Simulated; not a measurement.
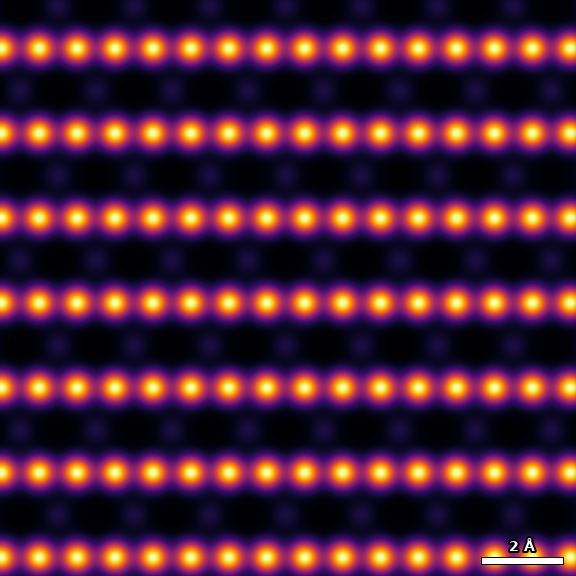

HAADF-like image of Cu2O (Pn-3m, No. 224) along [210]. Simulated incoherent Z contrast: every atom adds Z^1.7 spread by a probe of 0.62 Å full width; channelling and multiple scattering are left out. The probe carries 15 % of its weight in a tail 2.5 times as wide. Atomic positions: the geometry given to an electronic-structure calculation, possibly off equilibrium.

Q: Interpret the image.

A: The columns repeat on a centred rectangular net of 1.90 × 4.25 Å (plane group c2mm). The brightest columns hold 1 Cu per repeat; in falling brightness follow 1 O (about 10 %). Brightness is counted from the darkest point of the image. The shortest distance between visible columns is 0.95 Å in projection (between Cu columns). Along the beam the structure repeats every 9.51 Å (by the cell; the image doesn't show it).

Cost: the calculation behind this (6 atoms in its input) took 4.7 s of wall time on 2 threads of Arm Neoverse V2, with a peak memory of 0.37 GiB. The host was shared, so the time is rough. The program was a development build.
